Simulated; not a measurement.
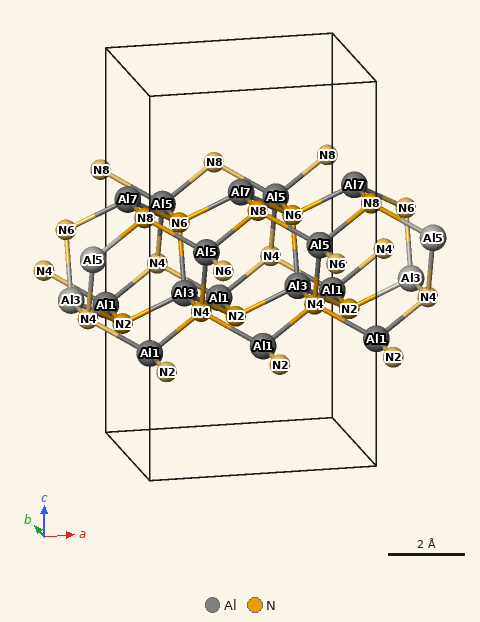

*The structure as given in the input (ball-and-stick view of the 2 × 1 repeat of the cell, with the vacuum cut short, seen slightly off an axis; neighbours outside the cell are drawn fainter; atoms are numbered from 1 in the order of the input). An atom can appear more than once, as a periodic image.*

Near neighbours in the periodic cell (some may lie outside the picture): Al has 3 N at 1.88 to 1.89 Å; N has 3 Al at 1.88 to 1.89 Å; Al has 4 N at 1.88 to 1.89 Å; N has 4 Al at 1.88 to 1.89 Å.

## Run report: AlN, geometry relaxation (part 1 of 3)

AlN (slab, 8 atoms in the cell), computed with DFT LDA, scalar-relativistic, plane waves, PAW, PAW set soft_1, no spin polarisation.

The structure derives from an entry of the Crystallography Open Database. The input holds or restrains some coordinates. Figures and captions count atoms from 1; the log counts them from 0 in places.

Input
```yaml
crystal:
  lattice:
    - [3.0886572979, 0.0, 0.0]
    - [0.0, 4.9430255631, 0.0]
    - [0.0, 0.0, 17.5664742447]
  atoms:
    - { symbol: Al, position: [0.0, 0.9984939568, 0.3984863384] }
    - { symbol: "N", position: [0.0, 0.6165060432, 0.3984863384] }
    - { symbol: Al, position: [0.5, 0.4984939568, 0.4492431692] }
    - { symbol: "N", position: [0.5, 0.1165060432, 0.4492431692] }
    - { symbol: Al, position: [0.5, 0.9984939568, 0.5507568308] }
    - { symbol: "N", position: [0.5, 0.6165060432, 0.5507568308] }
    - { symbol: Al, position: [0.0, 0.4984939568, 0.6015136616] }
    - { symbol: "N", position: [0.0, 0.1165060432, 0.6015136616] }
basis:
  ecutwfc: 420
kpoints:
  mp_grid: { grid: [9, 6, 1] }
hamiltonian:
  xc: lda
  pseudopotentials: { kind: paw, paw: { folder: soft_1 } }
scf:
  occupations: { method: gaussian, width: 0.05 }
output:
  forces: true
  eigenvalues: true
  write_density: true
  write_potential: true
  elf: true
  volumetric_format: npy
relax:
  adjacent_minimum: "off"
  f_tol: 0.03
  max_steps: 50
  constraints: [{ sites: [0, 1, 2, 3] }]
efield:
  axis: 3
  dipole_correction: true
  ramp_width: 0.04
```

Run on 2 threads of Intel Xeon @ 2.50GHz (Skylake/Cascade Lake), 192 GiB of memory available, shared host.

Run as:
```bash
dft run input.yaml --threads 2 --pin off --max-ram 6144MiB --backend cpu --events-out ev --progress --plain --runs-dir out
```

Output
```
Warning: [file] the record states the generating functional pbe (its physics header spells it `PBE`), which answers neither for hamiltonian.xc's functional nor for the lda family's — results may be inconsistent (PPs are generated against a specific XC)
Warning: [file] the record states the generating functional pbe (its physics header spells it `PBE`), which answers neither for hamiltonian.xc's functional nor for the lda family's — results may be inconsistent (PPs are generated against a specific XC)
Engine: dft, x86_64-unknown-linux-gnu
Pseudopotentials: kind: paw
Pseudopotential: Al, paw, valence charge 3, recommended cutoff 420 eV (normal), [file]
Pseudopotential: N, paw, valence charge 5, recommended cutoff 420 eV (normal), [file]
Functional definition: SPW92
  exchange = slater_x
  correlation = pw_c
Crystal: 8 atoms, lattice volume = 268.193 Å³
Basis set: ecut = 420 eV, 5249 PW (Γ)
Bands: 24, of which v1, the nominal top of the filled ones, is band 16 counted from 1 (15 counted from 0)
Symmetry: 2 space group operations
k-points: 20 of 54 (time reversal used)
Non-local potential: Al, projectors of the file, l = 0: 2, l = 1: 2, l = 2: 1
Non-local potential: N, projectors of the file, l = 0: 2, l = 1: 2, l = 2: 1
PAW form: soft (Blöchl's): semilocal exchange-correlation on the pseudo side does not see the compensation charge
PAW frozen core: Al, regenerated for the run's functional, and the local potential with it (the file was generated under x = pbe(κ = 0.804, μ = 0.2195149727645171), c = pbe(β = 0.06672455060314922))
PAW frozen core: N, regenerated for the run's functional, and the local potential with it (the file was generated under x = pbe(κ = 0.804, μ = 0.2195149727645171), c = pbe(β = 0.06672455060314922))
PAW one-centre angular grid: Al, 110 points (default); XC on 64 Gauss nodes
PAW one-centre angular grid: N, 110 points (default); XC on 64 Gauss nodes
Initial density: superposition of atomic densities (neutral atoms: chi_scale 0, normalization atom)
Initial wavefunctions: pseudopotential atomic-orbital guess
Functional: x = slater, c = lda
SCF iter   1: F=—  HF=-3567.145500 eV  |F-HF|=—  |Δ(HF+E_count)|=         —  Δρ=1.03e-1  dr2=4.21e1  ethr=3.10e-3  p=0.000 e·Å  D=4.10e-14 V/Å  ΔV_dip=-0.00 eV  dr2_dipole=1.21e-8  V_vac-E_F(+/−)=9.44/9.44 eV  ⟨swp⟩=9.8  Hψ=3325  notcnv=0  defer=1
efield: sawtooth ramp at fractional position 0.9800 (placed from the atoms, in the widest stretch of the axis that holds none; the zero of the levels goes with the place), width 0.0400; the density the first Hamiltonian is built on has a dipole p = 0.000 e·Å; the dipole correction subtracts the counter field D = 4.10e-14 V/Å, which shifts the + side's vacuum level by -0.00 eV against the − side's; the planar-averaged density in the ramp window peaks in size at 3.4e-6 e/Å³
preconditioner: auto → Resta (q_TF=auto, 1.914 Å⁻¹)  ε∞=1.9  [insulator: Δε(μ)=4.887 eV  Ē_g=13.655 eV  σ=0.050 eV  W_gap=1.00  n_scr=28 (ndim 8)  ℏωp=12.8 eV  f_vac=0.548  D(μ)=0.00/eV (n_scr^D=0)  ε∞_Penn≈1.9  vacuum switching on, ρ_ref=1.4e-2 e/Å³]
SCF iter   2: F=—  HF=-3555.223141 eV  |F-HF|=—  |Δ(HF+E_count)|=    1.19e1  Δρ=5.16e-2  dr2=4.50e0  ethr=3.10e-3  p=-0.000 e·Å  D=-3.53e-5 V/Å  ΔV_dip=0.00 eV  dr2_dipole=5.41e-8  V_vac-E_F(+/−)=4.80/4.79 eV  ⟨swp⟩=4.2  Hψ=1621  notcnv=0  defer=44
SCF iter   3: F=—  HF=-3554.099851 eV  |F-HF|=—  |Δ(HF+E_count)|=    1.12e0  Δρ=1.66e-2  dr2=8.08e-1  ethr=3.10e-3  p=0.000 e·Å  D=1.80e-5 V/Å  ΔV_dip=-0.00 eV  dr2_dipole=2.33e-8  V_vac-E_F(+/−)=5.39/5.39 eV  ⟨swp⟩=2.8  Hψ=1069  notcnv=0  defer=42
SCF iter   4: F=—  HF=-3554.010929 eV  |F-HF|=—  |Δ(HF+E_count)|=   8.89e-2  Δρ=1.66e-2  dr2=8.97e-1  ethr=2.52e-3  p=-0.000 e·Å  D=-8.85e-5 V/Å  ΔV_dip=0.00 eV  dr2_dipole=2.25e-7  V_vac-E_F(+/−)=4.46/4.46 eV  ⟨swp⟩=3.9  Hψ=920  notcnv=0  defer=42
SCF iter   5: F=—  HF=-3553.836582 eV  |F-HF|=—  |Δ(HF+E_count)|=   1.74e-1  Δρ=2.78e-3  dr2=5.41e-2  ethr=2.52e-3  p=-0.000 e·Å  D=-8.55e-6 V/Å  ΔV_dip=0.00 eV  dr2_dipole=1.19e-10  V_vac-E_F(+/−)=4.44/4.44 eV  ⟨swp⟩=3.1  Hψ=970  notcnv=0  defer=48
SCF iter   6: F=—  HF=-3553.825473 eV  |F-HF|=—  |Δ(HF+E_count)|=   1.11e-2  Δρ=6.64e-4  dr2=1.81e-3  ethr=1.69e-4  p=-0.000 e·Å  D=-1.16e-5 V/Å  ΔV_dip=0.00 eV  dr2_dipole=3.66e-9  V_vac-E_F(+/−)=4.61/4.61 eV  ⟨swp⟩=4.0  Hψ=831  notcnv=0  defer=48
SCF iter   7: F=—  HF=-3553.825140 eV  |F-HF|=—  |Δ(HF+E_count)|=   3.33e-4  Δρ=1.92e-4  dr2=5.74e-5  ethr=5.65e-6  p=0.000 e·Å  D=6.42e-6 V/Å  ΔV_dip=-0.00 eV  dr2_dipole=2.73e-9  V_vac-E_F(+/−)=4.61/4.61 eV  ⟨swp⟩=2.2  Hψ=764  notcnv=0  defer=48
SCF iter   8: F=-3553.825150 eV  HF=-3553.825164 eV  |F-HF|=1.40e-5  |Δ(HF+E_count)|=   2.45e-5  Δρ=4.19e-5  dr2=1.81e-5  ethr=7.03e-8  p=-0.000 e·Å  D=-2.57e-5 V/Å  ΔV_dip=0.00 eV  dr2_dipole=3.15e-8  V_vac-E_F(+/−)=4.61/4.61 eV  ⟨swp⟩=25.6  Hψ=6189  notcnv=0
SCF 1 converged in 8 iterations: F = -3553.825150 eV  dr2 = 1.81e-5
  Residual-converged pass: ⟨swp⟩=1.1  Hψ=561  notcnv=0  max |occ|·‖R‖ = 7.1e-9 eV (tolerance 1.0e-8 eV)  dr2=1.81e-5  dr2_onsite=1.65e-7  max |Δocc| = 1.2e-56
  greatest PAW one-centre occupation: 0.788 electrons in one spin orbital (limit 2), on the N atom at site 5 (counted from 0), in its partial waves of l = 0
relax step   1: F+E_penalty+E_count = -3553.82515024 eV  Δ(F+E_penalty+E_count) = +0.000e0 eV  max|allowed force component| = 2.064e0 eV/Å  Δτ_max = 0.0000 Å  (8 SCF iters, dr2 threshold 2.25e-5 eV, accepted)
Initial density: handed on by an earlier stage of this run
Initial wavefunctions: those handed on with the density
iter 1 solved again at ethr=2.13e-4 eV; its pass at ethr=3.10e-3 eV (dr2=6.82e-2 eV) is discarded
SCF iter   1: F=—  HF=-3554.175582 eV  |F-HF|=—  |Δ(HF+E_count)|=         —  Δρ=4.75e-3  dr2=6.80e-2  ethr=2.13e-4  p=-0.000 e·Å  D=-2.57e-5 V/Å  ΔV_dip=0.00 eV  dr2_dipole=3.31e-4  V_vac-E_F(+/−)=4.54/4.54 eV  ⟨swp⟩=2.1  Hψ=2400  notcnv=0  defer=47
efield: sawtooth ramp at fractional position 0.9800 (handed on by an earlier solve), width 0.0400; the density the first Hamiltonian is built on has a dipole p = -0.000 e·Å; the dipole correction subtracts the counter field D = -2.57e-5 V/Å, which shifts the + side's vacuum level by +0.00 eV against the − side's; the planar-averaged density in the ramp window peaks in size at 4.5e-6 e/Å³
preconditioner: auto → Resta (q_TF=auto, 1.914 Å⁻¹)  ε∞=2.4  [insulator: Δε(μ)=1.373 eV  Ē_g=10.772 eV  σ=0.050 eV  W_gap=1.00  n_scr=28 (ndim 8)  ℏωp=12.8 eV  f_vac=0.588  D(μ)=0.00/eV (n_scr^D=0)  ε∞_Penn≈2.4  vacuum switching on, ρ_ref=8.4e-3 e/Å³]
SCF iter   2: F=—  HF=-3554.165694 eV  |F-HF|=—  |Δ(HF+E_count)|=   9.89e-3  Δρ=2.54e-3  dr2=1.89e-2  ethr=2.12e-4  p=-0.008 e·Å  D=-5.39e-3 V/Å  ΔV_dip=0.09 eV  dr2_dipole=4.18e-5  V_vac-E_F(+/−)=4.61/4.52 eV  ⟨swp⟩=2.2  Hψ=826  notcnv=0  defer=47
SCF iter   3: F=—  HF=-3554.163000 eV  |F-HF|=—  |Δ(HF+E_count)|=   2.69e-3  Δρ=1.05e-3  dr2=3.18e-3  ethr=5.90e-5  p=-0.007 e·Å  D=-4.88e-3 V/Å  ΔV_dip=0.09 eV  dr2_dipole=2.44e-4  V_vac-E_F(+/−)=4.63/4.54 eV  ⟨swp⟩=2.1  Hψ=915  notcnv=0  defer=48
SCF iter   4: F=—  HF=-3554.163130 eV  |F-HF|=—  |Δ(HF+E_count)|=   1.30e-4  Δρ=5.60e-4  dr2=1.22e-3  ethr=9.95e-6  p=-0.019 e·Å  D=-1.30e-2 V/Å  ΔV_dip=0.23 eV  dr2_dipole=8.04e-5  V_vac-E_F(+/−)=4.75/4.52 eV  ⟨swp⟩=2.4  Hψ=763  notcnv=0  defer=48
SCF iter   5: F=—  HF=-3554.162953 eV  |F-HF|=—  |Δ(HF+E_count)|=   1.76e-4  Δρ=1.08e-4  dr2=4.65e-5  ethr=3.80e-6  p=-0.019 e·Å  D=-1.28e-2 V/Å  ΔV_dip=0.22 eV  dr2_dipole=1.19e-8  V_vac-E_F(+/−)=4.75/4.53 eV  ⟨swp⟩=2.4  Hψ=750  notcnv=0  defer=48
SCF iter   6: F=-3554.162950 eV  HF=-3554.162960 eV  |F-HF|=9.36e-6  |Δ(HF+E_count)|=   6.32e-6  Δρ=7.26e-5  dr2=1.76e-5  ethr=1.45e-7  p=-0.019 e·Å  D=-1.31e-2 V/Å  ΔV_dip=0.23 eV  dr2_dipole=1.45e-7  V_vac-E_F(+/−)=4.76/4.53 eV  ⟨swp⟩=21.9  Hψ=5613  notcnv=0
SCF 2 converged in 6 iterations: F = -3554.162950 eV  dr2 = 1.76e-5
relax step   2: F+E_penalty+E_count = -3554.16295035 eV  Δ(F+E_penalty+E_count) = -3.378e-1 eV  max|allowed force component| = 1.255e0 eV/Å  Δτ_max = 0.1602 Å  (6 SCF iters, dr2 threshold 1.00e-4 eV, accepted)
SCF iter   1: F=—  HF=-3554.421503 eV  |F-HF|=—  |Δ(HF+E_count)|=         —  Δρ=9.65e-3  dr2=3.20e-1  ethr=2.27e-3  p=-0.019 e·Å  D=-1.31e-2 V/Å  ΔV_dip=0.23 eV  dr2_dipole=4.42e-3  V_vac-E_F(+/−)=4.73/4.50 eV  ⟨swp⟩=3.5  Hψ=1549  notcnv=0  defer=32
efield: sawtooth ramp at fractional position 0.9800 (handed on by an earlier solve), width 0.0400; the density the first Hamiltonian is built on has a dipole p = -0.019 e·Å; the dipole correction subtracts the counter field D = -1.31e-2 V/Å, which shifts the + side's vacuum level by +0.23 eV against the − side's; the planar-averaged density in the ramp window peaks in size at 3.2e-6 e/Å³
preconditioner: auto → Resta (q_TF=auto, 1.914 Å⁻¹)  ε∞=2.4  [insulator: Δε(μ)=1.446 eV  Ē_g=10.942 eV  σ=0.050 eV  W_gap=1.00  n_scr=28 (ndim 8)  ℏωp=12.8 eV  f_vac=0.591  D(μ)=0.00/eV (n_scr^D=0)  ε∞_Penn≈2.4  vacuum switching on, ρ_ref=8.7e-3 e/Å³]
SCF iter   2: F=—  HF=-3554.329912 eV  |F-HF|=—  |Δ(HF+E_count)|=   9.16e-2  Δρ=4.21e-3  dr2=6.33e-2  ethr=1.00e-3  p=-0.043 e·Å  D=-2.90e-2 V/Å  ΔV_dip=0.51 eV  dr2_dipole=3.45e-3  V_vac-E_F(+/−)=4.96/4.45 eV  ⟨swp⟩=2.6  Hψ=1040  notcnv=0  defer=56
SCF iter   3: F=—  HF=-3554.316032 eV  |F-HF|=—  |Δ(HF+E_count)|=   1.39e-2  Δρ=1.98e-3  dr2=1.15e-2  ethr=1.98e-4  p=-0.024 e·Å  D=-1.65e-2 V/Å  ΔV_dip=0.29 eV  dr2_dipole=2.34e-4  V_vac-E_F(+/−)=4.78/4.49 eV  ⟨swp⟩=2.1  Hψ=812  notcnv=0  defer=57
SCF iter   4: F=—  HF=-3554.313605 eV  |F-HF|=—  |Δ(HF+E_count)|=   2.43e-3  Δρ=8.35e-4  dr2=2.03e-3  ethr=3.60e-5  p=-0.026 e·Å  D=-1.77e-2 V/Å  ΔV_dip=0.31 eV  dr2_dipole=1.24e-5  V_vac-E_F(+/−)=4.78/4.47 eV  ⟨swp⟩=2.8  Hψ=905  notcnv=0  defer=51
SCF iter   5: F=—  HF=-3554.313169 eV  |F-HF|=—  |Δ(HF+E_count)|=   4.36e-4  Δρ=3.22e-4  dr2=3.17e-4  ethr=6.36e-6  p=-0.026 e·Å  D=-1.79e-2 V/Å  ΔV_dip=0.31 eV  dr2_dipole=5.74e-6  V_vac-E_F(+/−)=4.78/4.46 eV  ⟨swp⟩=2.2  Hψ=709  notcnv=0  defer=51
SCF iter   6: F=-3554.313109 eV  HF=-3554.313117 eV  |F-HF|=8.02e-6  |Δ(HF+E_count)|=   5.18e-5  Δρ=8.40e-5  dr2=2.09e-5  ethr=3.08e-7  p=-0.027 e·Å  D=-1.82e-2 V/Å  ΔV_dip=0.32 eV  dr2_dipole=3.44e-8  V_vac-E_F(+/−)=4.78/4.46 eV  ⟨swp⟩=20.4  Hψ=5549  notcnv=0
SCF 3 converged in 6 iterations: F = -3554.313109 eV  dr2 = 2.09e-5
  greatest PAW one-centre occupation: 0.791 electrons in one spin orbital (limit 2), on the N atom at site 7 (counted from 0), in its partial waves of l = 0
relax step   3: F+E_penalty+E_count = -3554.31310929 eV  Δ(F+E_penalty+E_count) = -1.502e-1 eV  max|allowed force component| = 1.440e0 eV/Å  Δτ_max = 0.1179 Å  (6 SCF iters, dr2 threshold 9.84e-5 eV, accepted)
SCF iter   1: F=—  HF=-3554.378015 eV  |F-HF|=—  |Δ(HF+E_count)|=         —  Δρ=3.71e-3  dr2=5.76e-2  ethr=1.37e-3  p=-0.027 e·Å  D=-1.82e-2 V/Å  ΔV_dip=0.32 eV  dr2_dipole=1.34e-3  V_vac-E_F(+/−)=4.77/4.45 eV  ⟨swp⟩=2.5  Hψ=1202  notcnv=0  defer=54
efield: sawtooth ramp at fractional position 0.9800 (handed on by an earlier solve), width 0.0400; the density the first Hamiltonian is built on has a dipole p = -0.027 e·Å; the dipole correction subtracts the counter field D = -1.82e-2 V/Å, which shifts the + side's vacuum level by +0.32 eV against the − side's; the planar-averaged density in the ramp window peaks in size at 2.7e-6 e/Å³
preconditioner: auto → Resta (q_TF=auto, 1.914 Å⁻¹)  ε∞=2.4  [insulator: Δε(μ)=1.510 eV  Ē_g=10.904 eV  σ=0.050 eV  W_gap=1.00  n_scr=28 (ndim 8)  ℏωp=12.8 eV  f_vac=0.592  D(μ)=0.00/eV (n_scr^D=0)  ε∞_Penn≈2.4  vacuum switching on, ρ_ref=8.6e-3 e/Å³]
SCF iter   2: F=—  HF=-3554.360124 eV  |F-HF|=—  |Δ(HF+E_count)|=   1.79e-2  Δρ=1.43e-3  dr2=7.71e-3  ethr=1.80e-4  p=-0.014 e·Å  D=-9.40e-3 V/Å  ΔV_dip=0.17 eV  dr2_dipole=5.83e-4  V_vac-E_F(+/−)=4.65/4.48 eV  ⟨swp⟩=2.6  Hψ=1011  notcnv=0  defer=48
SCF iter   3: F=—  HF=-3554.358392 eV  |F-HF|=—  |Δ(HF+E_count)|=   1.73e-3  Δρ=9.23e-4  dr2=2.54e-3  ethr=2.41e-5  p=-0.024 e·Å  D=-1.60e-2 V/Å  ΔV_dip=0.28 eV  dr2_dipole=4.92e-5  V_vac-E_F(+/−)=4.74/4.46 eV  ⟨swp⟩=2.0  Hψ=727  notcnv=0  defer=48
SCF iter   4: F=—  HF=-3554.357859 eV  |F-HF|=—  |Δ(HF+E_count)|=   5.33e-4  Δρ=2.36e-4  dr2=1.54e-4  ethr=7.94e-6  p=-0.023 e·Å  D=-1.56e-2 V/Å  ΔV_dip=0.27 eV  dr2_dipole=1.36e-5  V_vac-E_F(+/−)=4.74/4.46 eV  ⟨swp⟩=2.0  Hψ=720  notcnv=0  defer=48
SCF iter   5: F=—  HF=-3554.357831 eV  |F-HF|=—  |Δ(HF+E_count)|=   2.75e-5  Δρ=1.16e-4  dr2=4.55e-5  ethr=3.13e-7  p=-0.025 e·Å  D=-1.68e-2 V/Å  ΔV_dip=0.30 eV  dr2_dipole=1.41e-8  V_vac-E_F(+/−)=4.76/4.46 eV  ⟨swp⟩=20.4  Hψ=5454  notcnv=0
SCF iter   6: F=-3554.357822 eV  HF=-3554.357825 eV  |F-HF|=2.85e-6  |Δ(HF+E_count)|=   6.35e-6  Δρ=3.96e-5  dr2=5.12e-6  ethr=1.42e-7  p=-0.025 e·Å  D=-1.72e-2 V/Å  ΔV_dip=0.30 eV  dr2_dipole=2.58e-7  V_vac-E_F(+/−)=4.76/4.46 eV  ⟨swp⟩=15.1  Hψ=5038  notcnv=0
SCF 4 converged in 6 iterations: F = -3554.357822 eV  dr2 = 5.12e-6
  greatest PAW one-centre occupation: 0.789 electrons in one spin orbital (limit 2), on the N atom at site 7 (counted from 0), in its partial waves of l = 0
relax step   4: F+E_penalty+E_count = -3554.35782196 eV  Δ(F+E_penalty+E_count) = -4.471e-2 eV  max|allowed force component| = 1.106e-1 eV/Å  Δτ_max = 0.0455 Å  (6 SCF iters, dr2 threshold 1.00e-4 eV, accepted)
SCF iter   1: F=—  HF=-3554.358805 eV  |F-HF|=—  |Δ(HF+E_count)|=         —  Δρ=4.60e-4  dr2=1.04e-3  ethr=6.40e-5  p=-0.025 e·Å  D=-1.72e-2 V/Å  ΔV_dip=0.30 eV  dr2_dipole=7.82e-5  V_vac-E_F(+/−)=4.76/4.46 eV  ⟨swp⟩=2.8  Hψ=1215  notcnv=0  defer=47
efield: sawtooth ramp at fractional position 0.9800 (handed on by an earlier solve), width 0.0400; the density the first Hamiltonian is built on has a dipole p = -0.025 e·Å; the dipole correction subtracts the counter field D = -1.72e-2 V/Å, which shifts the + side's vacuum level by +0.30 eV against the − side's; the planar-averaged density in the ramp window peaks in size at 2.6e-6 e/Å³
preconditioner: auto → Resta (q_TF=auto, 1.914 Å⁻¹)  ε∞=2.4  [insulator: Δε(μ)=1.501 eV  Ē_g=10.890 eV  σ=0.050 eV  W_gap=1.00  n_scr=28 (ndim 8)  ℏωp=12.8 eV  f_vac=0.590  D(μ)=0.00/eV (n_scr^D=0)  ε∞_Penn≈2.4  vacuum switching on, ρ_ref=8.6e-3 e/Å³]
SCF iter   2: F=—  HF=-3554.358429 eV  |F-HF|=—  |Δ(HF+E_count)|=   3.76e-4  Δρ=1.80e-4  dr2=1.28e-4  ethr=3.24e-6  p=-0.022 e·Å  D=-1.48e-2 V/Å  ΔV_dip=0.26 eV  dr2_dipole=2.76e-8  V_vac-E_F(+/−)=4.73/4.47 eV  ⟨swp⟩=2.6  Hψ=960  notcnv=0  defer=47
SCF iter   3: F=—  HF=-3554.358393 eV  |F-HF|=—  |Δ(HF+E_count)|=   3.54e-5  Δρ=9.73e-5  dr2=3.30e-5  ethr=4.01e-7  p=-0.022 e·Å  D=-1.48e-2 V/Å  ΔV_dip=0.26 eV  dr2_dipole=3.05e-6  V_vac-E_F(+/−)=4.72/4.46 eV  ⟨swp⟩=2.0  Hψ=681  notcnv=0  defer=47
SCF iter   4: F=—  HF=-3554.358405 eV  |F-HF|=—  |Δ(HF+E_count)|=   1.22e-5  Δρ=3.62e-5  dr2=3.73e-6  ethr=1.03e-7  p=-0.021 e·Å  D=-1.44e-2 V/Å  ΔV_dip=0.25 eV  dr2_dipole=2.12e-8  V_vac-E_F(+/−)=4.72/4.46 eV  ⟨swp⟩=2.0  Hψ=713  notcnv=0  defer=47
SCF iter   5: F=—  HF=-3554.358405 eV  |F-HF|=—  |Δ(HF+E_count)|=   4.80e-7  Δρ=1.69e-5  dr2=8.88e-7  ethr=1.16e-8  p=-0.021 e·Å  D=-1.43e-2 V/Å  ΔV_dip=0.25 eV  dr2_dipole=1.39e-10  V_vac-E_F(+/−)=4.71/4.46 eV  ⟨swp⟩=2.0  Hψ=709  notcnv=0  defer=47
SCF iter   6: F=-3554.358405 eV  HF=-3554.358405 eV  |F-HF|=1.77e-8  |Δ(HF+E_count)|=   1.06e-7  Δρ=4.33e-6  dr2=6.43e-8  ethr=3.13e-10  p=-0.021 e·Å  D=-1.43e-2 V/Å  ΔV_dip=0.25 eV  dr2_dipole=8.12e-10  V_vac-E_F(+/−)=4.71/4.46 eV  ⟨swp⟩=15.9  Hψ=4371  notcnv=0
SCF 5 converged in 6 iterations: F = -3554.358405 eV  dr2 = 6.43e-8
  greatest PAW one-centre occupation: 0.790 electrons in one spin orbital (limit 2), on the N atom at site 7 (counted from 0), in its partial waves of l = 0
relax step   5: F+E_penalty+E_count = -3554.35840486 eV  Δ(F+E_penalty+E_count) = -5.829e-4 eV  max|allowed force component| = 4.586e-2 eV/Å  Δτ_max = 0.0071 Å  (6 SCF iters, accepted)
```
